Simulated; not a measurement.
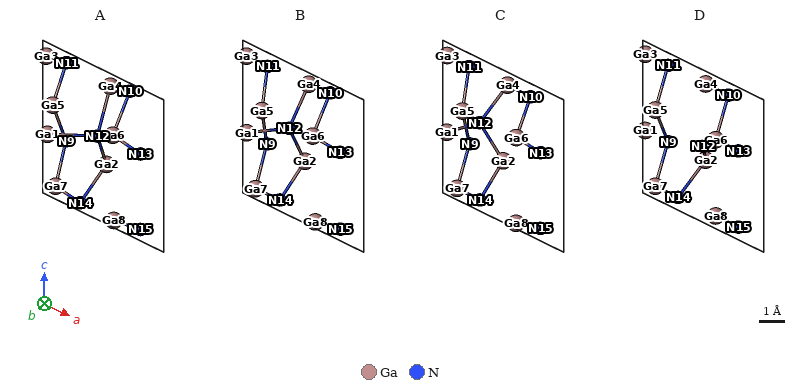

4 geometries from one relaxation of a defect cell of composition Ga8N7 (cell charge +3) (started half-way along a vacancy jump, in the symmetry of that start), in shuffled order. Style: ball-and-stick. Shown: the cell of the calculation (origin shifted), along the b axis.

The calculation used DFT PBEsol, scalar-relativistic, plane waves, PAW. Settings: plane-wave cutoff 420 eV; k-point mesh 4 × 4 × 4; occupations gaussian; smearing width 0.05 eV; no spin polarisation; atoms relaxed in a fixed cell; force threshold 0.02 eV/Å; at most 60 steps.

Put them in the order of the run, from the start to the converged end.

D, A, B, C. They are steps 0, 3, 6, 12, at +22.621 eV per cell of the calculation, +1.568 eV per cell of the calculation, +1.074 eV per cell of the calculation relative to the last. The atom that moves furthest is N12 (1.48 Å roughly along [−3 0 1]). Largest moves by element: N 1.48 Å, Ga 0.33 Å. The cell stays as it was. Among the contacts that change: Ga5–N12 3.377 → 1.902 Å, Ga6–N12 2.143 → 3.301 Å, Ga2–N12 1.129 → 1.899 Å, Ga1–N12 2.518 → 1.934 Å. New near contacts form: Ga1–N12 (2.52 → 1.93 Å), Ga4–N12 (2.52 → 1.96 Å), Ga5–N12 (3.38 → 1.90 Å). Near contacts open: Ga6–N12 (2.14 → 3.30 Å). Bond angles that change, for instance: Ga5–N11–Ga8 109.7° → 94.8°, Ga5–N9–Ga6 109.7° → 96.1°, Ga2–N13–Ga6 109.2° → 96.2°. The energy falls by 22.621 eV per cell of the calculation in 11 accepted moves (12 points after the start). The largest force component goes from 77 to 0.0041 eV/Å. 1 step only repeated the SCF at the same geometry.

Limits of the set-up: the periodic images lie only 6.1 Å apart, so the values are limited by the cell's size; the cell is charged, on a uniform background, and energies carry no finite-size correction.

The PBEsol relaxation behind this (15 atoms in its input) took 3 min (wall time) on 4 threads of Intel Xeon Platinum 8259CL (Skylake/Cascade Lake), with a peak memory of 0.99 GiB. Command: `dft run input.yaml --threads 4 --pin off --max-ram 9216MiB --backend cpu --events-out ev --progress --plain --runs-dir out`. The host was shared, and the program was a development build.
